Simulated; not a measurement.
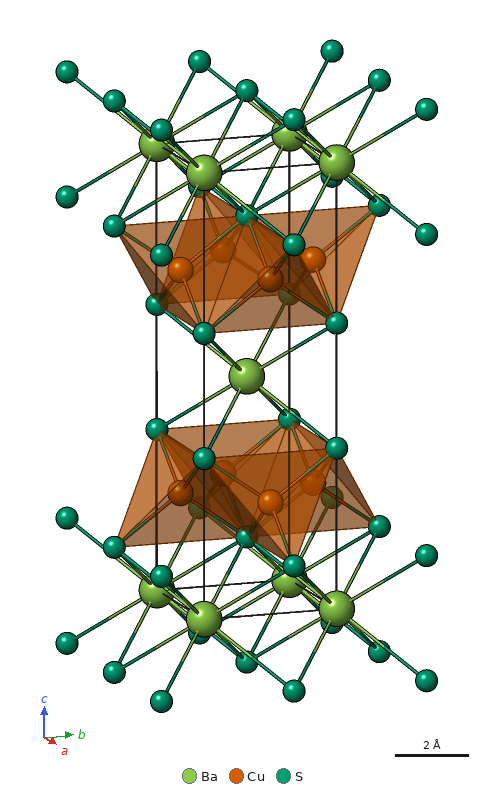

The crystal in a polyhedral representation, seen slightly off an axis. The edges of the conventional unit cell are marked. Some atoms of the next cells are drawn as well.

BaCu₂S₂, ThCr₂Si₂ type, space group I4/mmm (No. 139), a = 3.888 Å, b = 3.888 Å, c = 12.641 Å, α = 90.00°, β = 90.00°, γ = 90.00°. Its origin is a structure listed in the Materials Project. Earlier steps of the study, as a rule a relaxation of our own, may have changed the cell and positions, so they can lie some per cent off the listed ones. It went into a calculation with the program.

This one geometry was computed with an electronic-structure code (DFT, plane waves, PAW) at six levels of theory: HSE06, LDA, PBE with spin-orbit coupling, PBE0, dielectric-dependent PBE0 (fraction 1/eps_inf of PBE) and PBE. It was relaxed beforehand with r2SCAN.

Q: Which level gives the highest pressure at this volume, and what does that say about its equilibrium volume?

A: Highest: HSE06 (1.2 GPa), PBE with spin-orbit coupling (1.1 GPa), PBE0 (1.1 GPa), dielectric-dependent PBE0 (fraction 1/eps_inf of PBE) (1.1 GPa) and PBE (1.1 GPa), which points to the largest equilibrium volume. Lowest, with the smallest volume: LDA (-5.9 GPa). Levels within 0.5 GPa of each other can't be told apart.

Q: How does the band gap change with the level of theory?

A: LDA: a gap of 0.43 eV, direct; PBE with spin-orbit coupling: a gap of 0.52 eV, direct; PBE: a gap of 0.52 eV, direct; dielectric-dependent PBE0 (fraction 1/eps_inf of PBE): a gap of 1.14 eV, direct; HSE06: a gap of 1.44 eV, direct; PBE0: a gap of 2.11 eV, direct.

Q: Collect the results in a table.

A:
| level | cutoff (eV) | k-mesh of the run's cell | gap (eV) | pressure (GPa) |
| --- | --- | --- | --- | --- |
| HSE06 | 420 | 6×6×6 | 1.44 | 1.2 |
| LDA | 420 | 10×10×10 | 0.43 | -5.9 |
| PBE with spin-orbit coupling | 420 | 10×10×10 | 0.52 | 1.1 |
| PBE0 | 420 | 6×6×6 | 2.11 | 1.1 |
| dielectric-dependent PBE0 (fraction 1/eps_inf of PBE) | 420 | 6×6×6 | 1.14 | 1.1 |
| PBE | 420 | 10×10×10 | 0.52 | 1.1 |

Gaps are taken on the k-mesh or band path of each run.

Run times: 6 timed runs behind this (inputs of 5 atoms) needed 8.3 s to 5.8 min of wall time each (median 3 min), on 4 threads of Arm Neoverse V1. Of these: LDA single point, 8.3 s; PBE band structure, 9.6 s; PBE0 single point, 4.8 min; HSE06 single point, 4.9 min. Launch command: `dft run input.yaml --threads 4 --pin off --max-ram 5529MiB --backend cpu --events-out ev --progress --plain --runs-dir out`. The times give a sense of scale, and aren't a controlled comparison. The hosts were shared, so the times are rough. The program was a development build.
